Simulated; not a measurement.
Input file:

```
crystal:
  lattice:
    - [0.0, 3.051552124, 3.051552124]
    - [3.051552124, 0.0, 3.051552124]
    - [3.051552124, 3.051552124, 0.0]
  atoms:
    - { symbol: Pb, position: [0.0, 0.0, 0.0] }
    - { symbol: Se, position: [0.5, 0.5, 0.5] }
basis:
  ecutwfc: 420
kpoints:
  mp_grid: { grid: [10, 10, 10] }
  band_path:
    path:
      - [0.0, 0.0, 0.0]
      - [0.5, 0.0, 0.5]
      - [0.625, 0.25, 0.625]
      - [0.375, 0.375, 0.75]
      - [0.5, 0.5, 0.5]
      - [0.5, 0.25, 0.75]
      - [0.0, 0.0, 0.5]
    npoints: 1
hamiltonian:
  xc: lda
scf:
  occupations: { method: gaussian, width: 0.01 }
  n_extra_bands: 4
output:
  forces: true
  stress: true
  eigenvalues: true
  write_density: true
  write_potential: true
  elf: true
  volumetric_format: npy
```

Launched as:

```sh
dft run input.yaml --threads 2 --pin off --max-ram 5120MiB --backend cpu --events-out ev --progress --plain --runs-dir out
```

Below, planes, directions and counts refer to the conventional cell (a = 6.10 Å, b = 6.10 Å, c = 6.10 Å, α = 90.00°, β = 90.00°, γ = 90.00°).

Space group Fm-3m.

Method: DFT LDA, scalar-relativistic, plane waves, PAW.

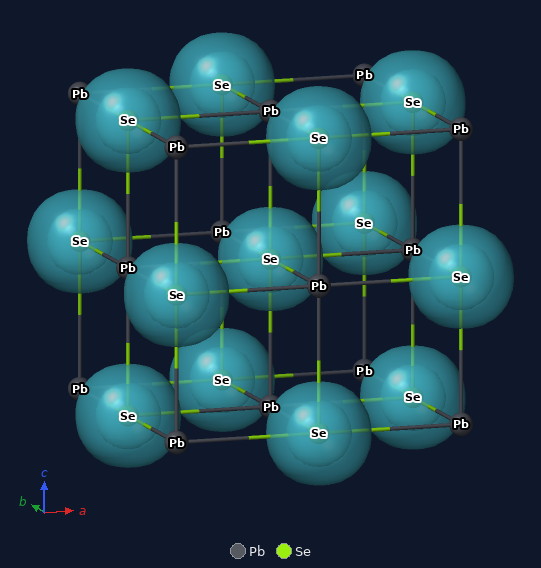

PbSe. Isosurface of the ELF at 0.75 (cyan), seen slightly off an axis. Core shells and regions of very low density are left out. Sticks mark near contacts.

Core electrons are frozen (PAW), and the valence fields are smoothed inside the atomic spheres.

### Describe the localisation domains.

The surface consists of four regions wrapped around Se (the valence shell of each), counted in one cell of 8 atoms. Regions shared between cells count once.

Values along the shortest contacts:
Pb–Se (3.05 Å): the ELF is about 0.30 at the midpoint.

Timing: the run behind this (2 atoms in its input) took 1.1 s on 2 threads of Intel Xeon 6975P-C (Granite Rapids), with a peak memory of 0.39 GiB. The host was shared, so the time is rough. The program was a development build.
